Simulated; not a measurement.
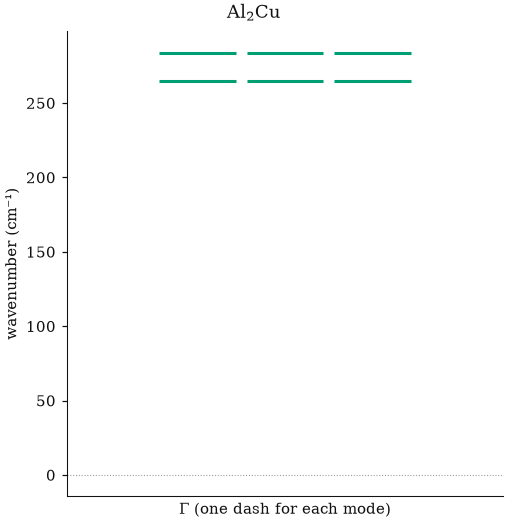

Plotted: zone-centre optical phonon frequencies (the three acoustic modes are left out) for Al₂Cu, space group Fm-3m (No. 225).

The given structure:
```xyz
3
Lattice="-2.0316 2.0316 2.8730 2.0316 -2.0316 2.8730 2.0316 2.0316 -2.8730" Properties=species:S:1:pos:R:3 pbc="T T T"
Al    0.0000    2.0316    1.4365
Al    2.0316    0.0000    1.4365
Cu    0.0000    0.0000    2.8730
```

How it was computed, with an electronic-structure code: harmonic phonon frequencies at the zone centre with atoms at rest in the given cell, without the long-range term of polar modes, the three translations left out, imaginary frequencies are negative; plane waves with PAW datasets, Γ-centred k mesh. Level: PBE, no spin polarisation.

| setting | value |
| --- | --- |
| wave cutoff | 420 eV |
| k mesh | 14×14×14 |
| occupations | Fermi–Dirac |
| smearing width | 0.15 eV |
| volume relative to the relaxed cell | 0.98 |
| phonon method | linear response |

This calculation gives: highest mode 283.9 cm⁻¹ and lowest optical mode 264.8 cm⁻¹.

Now the cell is expanded by 2.0 % in volume, to 16.13 Å³/atom. Predict the effect.

The highest mode falls from 283.9 to 273.0 cm⁻¹ (−3.8 %) and the lowest optical mode falls from 264.8 to 255.3 cm⁻¹ (−3.6 %). The shift of the highest mode amounts to a Grüneisen parameter of 1.94.

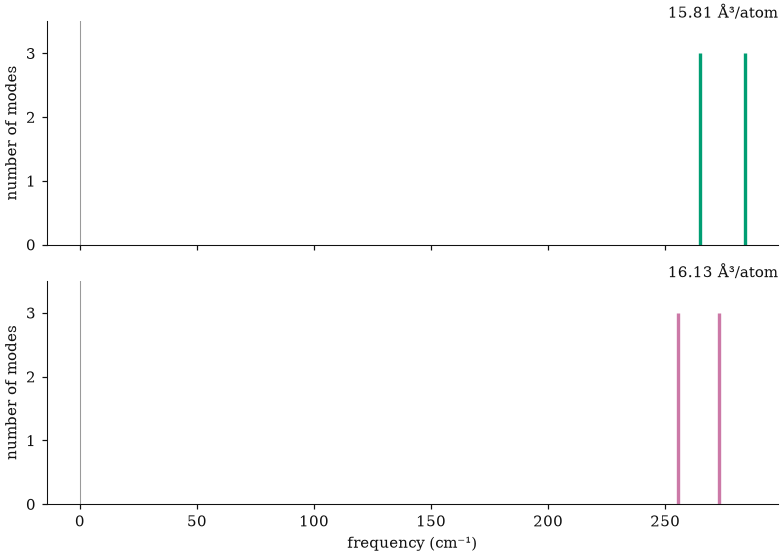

The two results together.

For 15.81 Å³/atom, limits of the calculation: metal sensitive to the k mesh.

For 16.13 Å³/atom, limits of the calculation: metal sensitive to the k mesh; structure snapped to symmetry.

Time and hardware: of two timed runs behind this (PBE phonon), the shorter needed 40 s of wall time and the longer 43 s, on one thread of AMD EPYC 7R43 (Zen 3). Launch command: `dft run input.yaml --threads 1 --pin off --max-ram 3072MiB --backend cpu --events-out ev --progress --plain --runs-dir out`. The hosts were shared, so the times are rough. The program was a development build.
